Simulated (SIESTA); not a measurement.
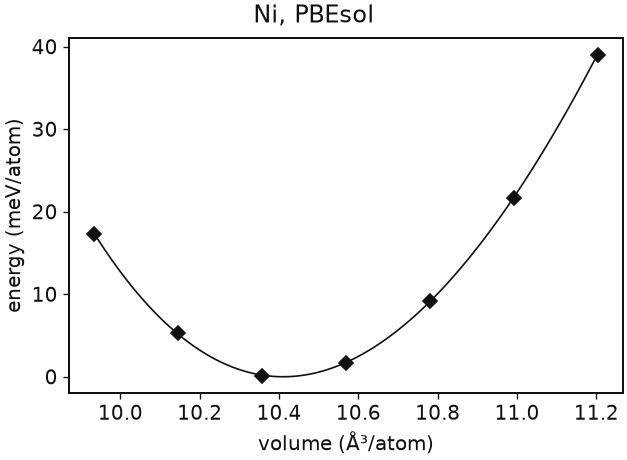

Plotted: energy against volume for Ni, space group P6_3/mmc (No. 194).

Starting cell:
```
CELL_PARAMETERS angstrom
2.44802 0.00000 0.00000
-1.22401 2.12005 0.00000
0.00000 0.00000 4.07281
ATOMIC_POSITIONS crystal
Ni 0.66667 0.33333 0.75000
Ni 0.33333 0.66667 0.25000
```

How it was computed, with SIESTA 5.4.2: DFT in numerical atomic orbitals with pseudopotentials, collinear spins; energies at scaled volumes of the given cell, shape and fractions fixed, counted from the fit's minimum, third-order Birch-Murnaghan fit. Level: PBEsol, collinear spin.

| setting | value |
| --- | --- |
| k mesh | 12×12×7 |
| occupations | Fermi–Dirac |
| smearing width | 0.05 eV |
| potentials | PseudoDojo 0.4 standard, converted to PSML, two zetas on semicore shells |
| program settings | basis DZP, mesh cutoff 800 Ry |

This calculation gives: equilibrium volume 10.41 Å³/atom and bulk modulus 236 GPa.

Now the level changes from PBEsol to LDA. How do these quantities change?

The equilibrium volume falls from 10.41 to 10.05 Å³/atom (−3.5 %) and the bulk modulus rises from 236 to 265 GPa (+12 %).

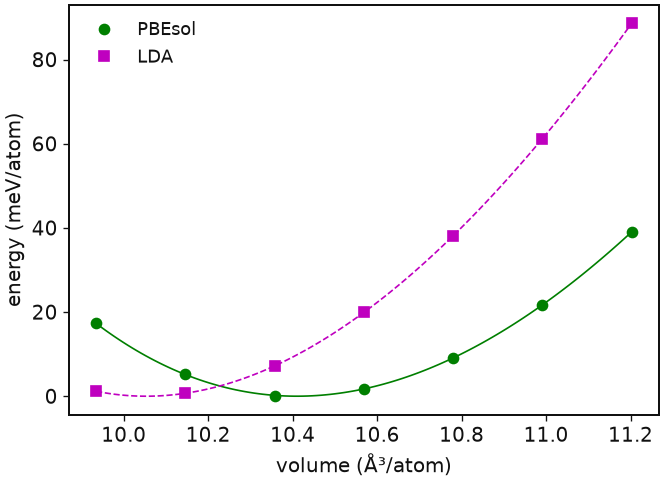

The two results together.

For both, limits of the calculation: mulliken charges mean little with such far-reaching orbitals; short basis over semicore shells; the atomic fractions, and in a volume scan the shape, are frozen while scaling, which makes layered, chain and framework solids too stiff.

V0 and the bulk modulus come from third-order Birch–Murnaghan fits.

Wall-clock times with 2 atoms in the input: LDA single point (7 runs), 63 to 72 s each; PBEsol single point (7 runs), 93 s to 2 min each; LDA equation of state, 7.9 min; PBEsol equation of state, 12 min. They ran on one thread of Arm Neoverse V1 or Intel Xeon Platinum 8488C (Sapphire Rapids). Each time covers all that its run computed. The hosts were shared with other jobs.
